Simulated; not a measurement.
Ni: single-point calculation (part 2 of 2)

Ni (1 atom in the cell); DFT, r2SCAN, PAW, plane waves, scalar-relativistic, spin-polarised; cutoff 500 eV, 14×14×14 k-mesh, Gaussian smearing of 0.1 eV, collinear spins. The structure derives from an entry of the Crystallography Open Database. The run did not end well. It belongs to a series of runs on one base structure; here: linear mixing, beta 0.5, no preconditioner.

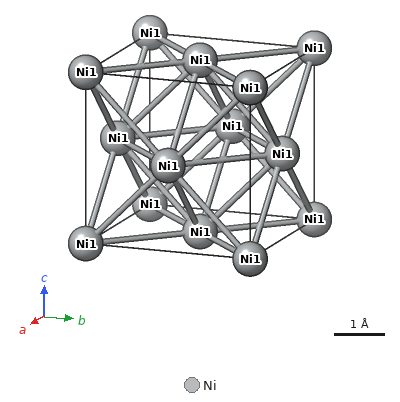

Fig. 1: The input geometry (ball-and-stick view of the cell 4 times as large as that of the calculation, set on its symmetry axes, seen slightly off an axis; atoms are numbered from 1 in the order of the input). An atom can appear more than once, as a periodic image.

**Output, continued**
```
SCF iter  47: F=-5761.828772 eV  HF=-5879.263291 eV  |F-HF|=1.17e2  |Δ(HF+E_count)|=    4.49e0  Δρ=6.91e-1 (↑6.90e-1 ↓6.91e-1)  dr2=1.11e2  dr2_τ=3.00e-1  dr2_m=3.90e-7  M=0.000 μB ∫|m|=0.000 μB  β_m=0.50  ethr=1.70e-5  ⟨swp⟩=5.3  Hψ=16030  notcnv=0  defer=94
SCF iter  48: F=-5757.816929 eV  HF=-5874.777223 eV  |F-HF|=1.17e2  |Δ(HF+E_count)|=    4.49e0  Δρ=6.91e-1 (↑6.91e-1 ↓6.91e-1)  dr2=1.11e2  dr2_τ=3.91e-1  dr2_m=3.22e-10  M=0.000 μB ∫|m|=0.000 μB  β_m=2.00  ethr=1.70e-5  ⟨swp⟩=6.4  Hψ=17809  notcnv=0  defer=208
SCF iter  49: F=-5761.828049 eV  HF=-5879.263493 eV  |F-HF|=1.17e2  |Δ(HF+E_count)|=    4.49e0  Δρ=6.91e-1 (↑6.91e-1 ↓6.91e-1)  dr2=1.11e2  dr2_τ=3.00e-1  dr2_m=1.23e-7  M=0.000 μB ∫|m|=0.000 μB  β_m=0.50  ethr=1.70e-5  ⟨swp⟩=5.3  Hψ=15978  notcnv=0  defer=94
SCF iter  50: F=-5757.816120 eV  HF=-5874.777472 eV  |F-HF|=1.17e2  |Δ(HF+E_count)|=    4.49e0  Δρ=6.91e-1 (↑6.91e-1 ↓6.91e-1)  dr2=1.11e2  dr2_τ=3.91e-1  dr2_m=1.14e-10  M=0.000 μB ∫|m|=0.000 μB  β_m=2.00  ethr=1.70e-5  ⟨swp⟩=6.4  Hψ=17873  notcnv=0  defer=208
SCF iter  51: F=-5761.827280 eV  HF=-5879.263774 eV  |F-HF|=1.17e2  |Δ(HF+E_count)|=    4.49e0  Δρ=6.91e-1 (↑6.91e-1 ↓6.91e-1)  dr2=1.11e2  dr2_τ=3.00e-1  dr2_m=3.70e-8  M=0.000 μB ∫|m|=0.000 μB  β_m=0.50  ethr=1.70e-5  ⟨swp⟩=5.2  Hψ=15940  notcnv=0  defer=94
SCF iter  52: F=-5757.816092 eV  HF=-5874.777705 eV  |F-HF|=1.17e2  |Δ(HF+E_count)|=    4.49e0  Δρ=6.91e-1 (↑6.91e-1 ↓6.91e-1)  dr2=1.11e2  dr2_τ=3.91e-1  dr2_m=9.60e-11  M=0.000 μB ∫|m|=0.000 μB  β_m=2.00  ethr=1.70e-5  ⟨swp⟩=6.4  Hψ=17829  notcnv=0  defer=208
SCF iter  53: F=-5761.827126 eV  HF=-5879.263668 eV  |F-HF|=1.17e2  |Δ(HF+E_count)|=    4.49e0  Δρ=6.91e-1 (↑6.91e-1 ↓6.91e-1)  dr2=1.11e2  dr2_τ=3.00e-1  dr2_m=1.13e-8  M=0.000 μB ∫|m|=0.000 μB  β_m=0.50  ethr=1.70e-5  ⟨swp⟩=5.3  Hψ=15944  notcnv=0  defer=94
SCF iter  54: F=-5757.816414 eV  HF=-5874.777824 eV  |F-HF|=1.17e2  |Δ(HF+E_count)|=    4.49e0  Δρ=6.91e-1 (↑6.91e-1 ↓6.91e-1)  dr2=1.11e2  dr2_τ=3.91e-1  dr2_m=3.08e-11  M=0.000 μB ∫|m|=0.000 μB  β_m=2.00  ethr=1.70e-5  ⟨swp⟩=6.3  Hψ=17804  notcnv=0  defer=208
SCF iter  55: F=-5761.827255 eV  HF=-5879.263443 eV  |F-HF|=1.17e2  |Δ(HF+E_count)|=    4.49e0  Δρ=6.91e-1 (↑6.91e-1 ↓6.91e-1)  dr2=1.11e2  dr2_τ=3.00e-1  dr2_m=4.35e-9  M=0.000 μB ∫|m|=0.000 μB  β_m=0.50  ethr=1.70e-5  ⟨swp⟩=5.3  Hψ=15898  notcnv=0  defer=94
SCF iter  56: F=-5757.816540 eV  HF=-5874.777866 eV  |F-HF|=1.17e2  |Δ(HF+E_count)|=    4.49e0  Δρ=6.91e-1 (↑6.91e-1 ↓6.91e-1)  dr2=1.11e2  dr2_τ=3.91e-1  dr2_m=1.89e-10  M=0.000 μB ∫|m|=0.000 μB  β_m=2.00  ethr=1.70e-5  ⟨swp⟩=6.3  Hψ=17806  notcnv=0  defer=208
SCF iter  57: F=-5761.827013 eV  HF=-5879.263360 eV  |F-HF|=1.17e2  |Δ(HF+E_count)|=    4.49e0  Δρ=6.91e-1 (↑6.91e-1 ↓6.91e-1)  dr2=1.11e2  dr2_τ=3.00e-1  dr2_m=1.41e-9  M=0.000 μB ∫|m|=0.000 μB  β_m=0.50  ethr=1.70e-5  ⟨swp⟩=5.3  Hψ=15866  notcnv=0  defer=94
SCF iter  58: F=-5757.816351 eV  HF=-5874.778020 eV  |F-HF|=1.17e2  |Δ(HF+E_count)|=    4.49e0  Δρ=6.91e-1 (↑6.91e-1 ↓6.91e-1)  dr2=1.11e2  dr2_τ=3.91e-1  dr2_m=7.05e-11  M=0.000 μB ∫|m|=0.000 μB  β_m=1.95  ethr=1.70e-5  ⟨swp⟩=6.3  Hψ=17798  notcnv=0  defer=208
SCF iter  59: F=-5761.826677 eV  HF=-5879.263379 eV  |F-HF|=1.17e2  |Δ(HF+E_count)|=    4.49e0  Δρ=6.91e-1 (↑6.91e-1 ↓6.91e-1)  dr2=1.11e2  dr2_τ=3.00e-1  dr2_m=1.08e-9  M=0.000 μB ∫|m|=0.000 μB  β_m=0.50  ethr=1.70e-5  ⟨swp⟩=5.3  Hψ=15853  notcnv=0  defer=94
SCF iter  60: F=-5757.816100 eV  HF=-5874.778173 eV  |F-HF|=1.17e2  |Δ(HF+E_count)|=    4.49e0  Δρ=6.91e-1 (↑6.91e-1 ↓6.91e-1)  dr2=1.11e2  dr2_τ=3.91e-1  dr2_m=1.13e-10  M=0.000 μB ∫|m|=0.000 μB  β_m=1.80  ethr=1.70e-5  ⟨swp⟩=6.3  Hψ=17786  notcnv=0  defer=208
SCF iter  61: F=-5761.826541 eV  HF=-5879.263428 eV  |F-HF|=1.17e2  |Δ(HF+E_count)|=    4.49e0  Δρ=6.91e-1 (↑6.91e-1 ↓6.91e-1)  dr2=1.11e2  dr2_τ=3.00e-1  dr2_m=7.35e-10  M=0.000 μB ∫|m|=0.000 μB  β_m=0.50  ethr=1.70e-5  ⟨swp⟩=5.3  Hψ=15840  notcnv=0  defer=94
SCF iter  62: F=-5757.816382 eV  HF=-5874.778211 eV  |F-HF|=1.17e2  |Δ(HF+E_count)|=    4.49e0  Δρ=6.91e-1 (↑6.91e-1 ↓6.91e-1)  dr2=1.11e2  dr2_τ=3.91e-1  dr2_m=1.13e-10  M=0.000 μB ∫|m|=0.000 μB  β_m=1.61  ethr=1.70e-5  ⟨swp⟩=6.3  Hψ=17747  notcnv=0  defer=208
SCF iter  63: F=-5761.826886 eV  HF=-5879.263266 eV  |F-HF|=1.17e2  |Δ(HF+E_count)|=    4.49e0  Δρ=6.91e-1 (↑6.91e-1 ↓6.91e-1)  dr2=1.11e2  dr2_τ=3.00e-1  dr2_m=8.45e-10  M=0.000 μB ∫|m|=0.000 μB  β_m=0.50  ethr=1.70e-5  ⟨swp⟩=5.3  Hψ=15775  notcnv=0  defer=94
SCF iter  64: F=-5757.816805 eV  HF=-5874.778117 eV  |F-HF|=1.17e2  |Δ(HF+E_count)|=    4.49e0  Δρ=6.91e-1 (↑6.91e-1 ↓6.91e-1)  dr2=1.11e2  dr2_τ=3.91e-1  dr2_m=8.00e-11  M=0.000 μB ∫|m|=0.000 μB  β_m=2.00  ethr=1.70e-5  ⟨swp⟩=6.2  Hψ=17745  notcnv=0  defer=208
SCF iter  65: F=-5761.827120 eV  HF=-5879.263100 eV  |F-HF|=1.17e2  |Δ(HF+E_count)|=    4.48e0  Δρ=6.91e-1 (↑6.91e-1 ↓6.91e-1)  dr2=1.11e2  dr2_τ=3.00e-1  dr2_m=9.93e-10  M=0.000 μB ∫|m|=0.000 μB  β_m=0.50  ethr=1.70e-5  ⟨swp⟩=5.3  Hψ=15720  notcnv=0  defer=94
SCF iter  66: F=-5757.816736 eV  HF=-5874.778077 eV  |F-HF|=1.17e2  |Δ(HF+E_count)|=    4.49e0  Δρ=6.91e-1 (↑6.91e-1 ↓6.91e-1)  dr2=1.11e2  dr2_τ=3.91e-1  dr2_m=5.34e-11  M=0.000 μB ∫|m|=0.000 μB  β_m=0.81  ethr=1.70e-5  ⟨swp⟩=6.2  Hψ=17748  notcnv=0  defer=208
SCF iter  67: F=-5761.826895 eV  HF=-5879.263154 eV  |F-HF|=1.17e2  |Δ(HF+E_count)|=    4.49e0  Δρ=6.91e-1 (↑6.91e-1 ↓6.91e-1)  dr2=1.11e2  dr2_τ=3.00e-1  dr2_m=5.17e-10  M=0.000 μB ∫|m|=0.000 μB  β_m=0.50  ethr=1.70e-5  ⟨swp⟩=5.3  Hψ=15679  notcnv=0  defer=94
SCF iter  68: F=-5757.816727 eV  HF=-5874.778155 eV  |F-HF|=1.17e2  |Δ(HF+E_count)|=    4.48e0  Δρ=6.91e-1 (↑6.91e-1 ↓6.91e-1)  dr2=1.11e2  dr2_τ=3.91e-1  dr2_m=1.80e-10  M=0.000 μB ∫|m|=0.000 μB  β_m=1.46  ethr=1.70e-5  ⟨swp⟩=6.2  Hψ=17715  notcnv=0  defer=208
SCF iter  69: F=-5761.826894 eV  HF=-5879.263118 eV  |F-HF|=1.17e2  |Δ(HF+E_count)|=    4.48e0  Δρ=6.91e-1 (↑6.91e-1 ↓6.91e-1)  dr2=1.11e2  dr2_τ=3.00e-1  dr2_m=8.47e-10  M=0.000 μB ∫|m|=0.000 μB  β_m=0.50  ethr=1.70e-5  ⟨swp⟩=5.3  Hψ=15646  notcnv=0  defer=94
SCF iter  70: F=-5757.816677 eV  HF=-5874.778173 eV  |F-HF|=1.17e2  |Δ(HF+E_count)|=    4.48e0  Δρ=6.91e-1 (↑6.91e-1 ↓6.91e-1)  dr2=1.11e2  dr2_τ=3.91e-1  dr2_m=3.64e-11  M=0.000 μB ∫|m|=0.000 μB  β_m=0.50  ethr=1.70e-5  ⟨swp⟩=6.2  Hψ=17695  notcnv=0  defer=208
SCF iter  71: F=-5761.826877 eV  HF=-5879.263134 eV  |F-HF|=1.17e2  |Δ(HF+E_count)|=    4.48e0  Δρ=6.91e-1 (↑6.91e-1 ↓6.91e-1)  dr2=1.11e2  dr2_τ=3.00e-1  dr2_m=3.21e-10  M=0.000 μB ∫|m|=0.000 μB  β_m=0.50  ethr=1.70e-5  ⟨swp⟩=5.3  Hψ=15630  notcnv=0  defer=94
SCF iter  72: F=-5757.816914 eV  HF=-5874.778171 eV  |F-HF|=1.17e2  |Δ(HF+E_count)|=    4.48e0  Δρ=6.91e-1 (↑6.91e-1 ↓6.91e-1)  dr2=1.11e2  dr2_τ=3.91e-1  dr2_m=1.79e-10  M=0.000 μB ∫|m|=0.000 μB  β_m=1.03  ethr=1.70e-5  ⟨swp⟩=6.2  Hψ=17660  notcnv=0  defer=208
SCF iter  73: F=-5761.826936 eV  HF=-5879.263016 eV  |F-HF|=1.17e2  |Δ(HF+E_count)|=    4.48e0  Δρ=6.91e-1 (↑6.91e-1 ↓6.91e-1)  dr2=1.11e2  dr2_τ=3.00e-1  dr2_m=4.74e-10  M=0.000 μB ∫|m|=0.000 μB  β_m=0.50  ethr=1.70e-5  ⟨swp⟩=5.3  Hψ=15605  notcnv=0  defer=94
SCF iter  74: F=-5757.816971 eV  HF=-5874.778200 eV  |F-HF|=1.17e2  |Δ(HF+E_count)|=    4.48e0  Δρ=6.91e-1 (↑6.91e-1 ↓6.91e-1)  dr2=1.11e2  dr2_τ=3.91e-1  dr2_m=2.70e-10  M=0.000 μB ∫|m|=0.000 μB  β_m=0.50  ethr=1.70e-5  ⟨swp⟩=6.2  Hψ=17602  notcnv=0  defer=208
SCF iter  75: F=-5761.827058 eV  HF=-5879.262971 eV  |F-HF|=1.17e2  |Δ(HF+E_count)|=    4.48e0  Δρ=6.91e-1 (↑6.91e-1 ↓6.91e-1)  dr2=1.11e2  dr2_τ=3.00e-1  dr2_m=3.86e-10  M=0.000 μB ∫|m|=0.000 μB  β_m=0.50  ethr=1.70e-5  ⟨swp⟩=5.3  Hψ=15584  notcnv=0  defer=94
SCF iter  76: F=-5757.817179 eV  HF=-5874.778158 eV  |F-HF|=1.17e2  |Δ(HF+E_count)|=    4.48e0  Δρ=6.91e-1 (↑6.91e-1 ↓6.91e-1)  dr2=1.11e2  dr2_τ=3.91e-1  dr2_m=1.71e-10  M=0.000 μB ∫|m|=0.000 μB  β_m=0.98  ethr=1.70e-5  ⟨swp⟩=6.1  Hψ=17583  notcnv=0  defer=208
SCF iter  77: F=-5761.827065 eV  HF=-5879.262887 eV  |F-HF|=1.17e2  |Δ(HF+E_count)|=    4.48e0  Δρ=6.91e-1 (↑6.91e-1 ↓6.91e-1)  dr2=1.11e2  dr2_τ=3.00e-1  dr2_m=4.78e-10  M=0.000 μB ∫|m|=0.000 μB  β_m=0.50  ethr=1.70e-5  ⟨swp⟩=5.3  Hψ=15562  notcnv=0  defer=94
SCF iter  78: F=-5757.804931 eV  HF=-5874.778197 eV  |F-HF|=1.17e2  |Δ(HF+E_count)|=    4.48e0  Δρ=6.91e-1 (↑6.91e-1 ↓6.91e-1)  dr2=1.11e2  dr2_τ=3.91e-1  dr2_m=2.42e-10  M=0.000 μB ∫|m|=0.000 μB  β_m=0.50  ethr=1.70e-5  ⟨swp⟩=9.7  Hψ=40087  notcnv=0
SCF iter  79: F=-5761.815425 eV  HF=-5879.269059 eV  |F-HF|=1.17e2  |Δ(HF+E_count)|=    4.49e0  Δρ=6.91e-1 (↑6.91e-1 ↓6.91e-1)  dr2=1.11e2  dr2_τ=3.00e-1  dr2_m=4.05e-11  M=0.000 μB ∫|m|=0.000 μB  β_m=0.50  ethr=1.70e-5  ⟨swp⟩=6.1  Hψ=35356  notcnv=0
SCF iter  80: F=-5757.797775 eV  HF=-5874.780911 eV  |F-HF|=1.17e2  |Δ(HF+E_count)|=    4.49e0  Δρ=6.91e-1 (↑6.91e-1 ↓6.91e-1)  dr2=1.11e2  dr2_τ=3.91e-1  dr2_m=3.40e-11  M=0.000 μB ∫|m|=0.000 μB  β_m=0.50  ethr=1.70e-5  ⟨swp⟩=9.2  Hψ=38810  notcnv=0
```

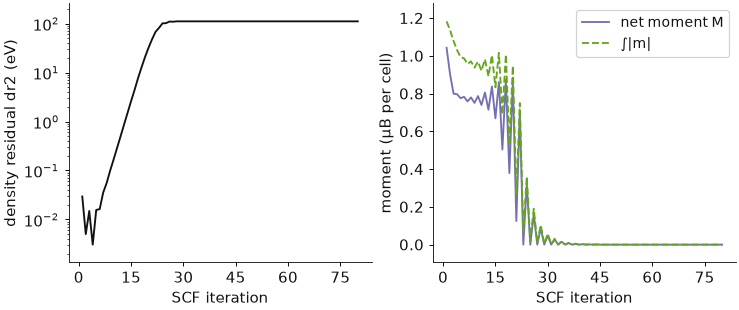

Fig. 2: Convergence of the self-consistent field: density residual dr2 and magnetic moment against the SCF iteration. The energy jumps back and forth between two values on alternate steps while the residual stays near 100, so the iteration is locked in a two-step cycle. The net moment goes from 1.0 to 0.0 μB per cell, and ∫|m| falls to zero.

```
Error: did not converge after 80 iterations: dr2 = 1.11e2 (threshold 1.00e-7), under the density mixer `anderson`; raise `scf.max_iter`, which need not help a stalled SCF, or adjust the mixing (`scf.mixing`) or, under a smearing, its width (`scf.occupations.width`, in either direction: another width is another result); this SCF holds its density and magnetisation to the symmetry operations that it keeps, and cannot end on a state that breaks one of them: if the state sought breaks one, re-run with `crystal.symmetry.detect: false`, without `crystal.symmetry.time_reversal: true`, on a non-collinear deck whose state breaks time reversal, with `crystal.symmetry.time_reversal: false` beside it (there exact exchange or a DFT+U term alone can polarise the run; a magnetic state wants starting moments), where the deck allows it (that run may end on another state, and need not converge either); this run sums exchange and correlation on more points than the dense box has (`basis.xc_grid`), where a deck that converges on the dense box may not converge: try another level (where the key is left out runs that use forces, runs that use the stress, dielectric runs by a finite field, finite-displacement phonons, runs of phonons.displacement_patterns under a GGA or a meta-GGA, phonons by method: dfpt, dielectric runs by the response, runs on support functions, runs on PAW files under a meta-GGA or a hybrid on one, runs at kind: all_electron or under a hybrid on a GGA, runs under a text's formulas of a gradient, and runs on PAW files that evaluate rPW86 or Becke's exchange or LYP's correlation can take a finer level, which can go by the root key accuracy; a number is taken as typed), or, where it is served, `1`, the dense box, on which forces and the stress change with where the atoms sit on the grid; a lower level also moves a field's Born charges, by the response (dielectric, § Limitations, in the input reference) or by a finite field; under a meta-GGA, try another mixer (`scf.mixing.algorithm: broyden`); mind that the stability of the state on which such a run converges can go unchecked at the default of `scf.lower_state_search`; see `basis.xc_grid`, Limitations
```

This output came from the following input.

**The input**
```yaml
crystal:
  lattice:
    - [0.0, 1.76735, 1.76735]
    - [1.76735, 0.0, 1.76735]
    - [1.76735, 1.76735, 0.0]
  atoms:
    - { symbol: Ni, position: [0.0, 0.0, 0.0], spin: 2.0 }
magnetization:
  spin_polarized: true
hamiltonian:
  xc: r2scan
  pseudopotentials: { kind: paw }
basis:
  ecutwfc: 500
kpoints:
  mp_grid: { grid: [14, 14, 14] }
scf:
  occupations: { method: gaussian, width: 0.1 }
  lower_state_search: "off"
  algorithm: density_mixing
  max_iter: 80
  mixing: { algorithm: anderson, ndim: 1, beta: 0.5, preconditioner: none }
output:
  forces: true
  stress: true
```

Launched with:
```bash
dft run input.yaml --threads 2 --pin off --max-ram 5120MiB --backend cpu --events-out ev --progress --plain --runs-dir out
```

**Outcome**

```csv
quantity,value
outcome,not converged
space group (tolerance 0.01 Å),Fm-3m (225)
hardware,"2 threads of Arm Neoverse V2, 24 GiB of memory available, shared host"
wall time,26 s (CPU time 52 s)
peak memory,0.26 GiB
```

The run did not converge: “did not converge after 80 iterations: dr2 = 1.11e2 (threshold 1.00e-7), under the density mixer `anderson`; raise `scf.max_iter`, which need not help a stalled SCF, or adjust the mixing (`scf.mixing`) or, under a smearing, its width (`scf.occupations.width`, in either direction: another width is another result) …” Its last values aren't those of a finished run.
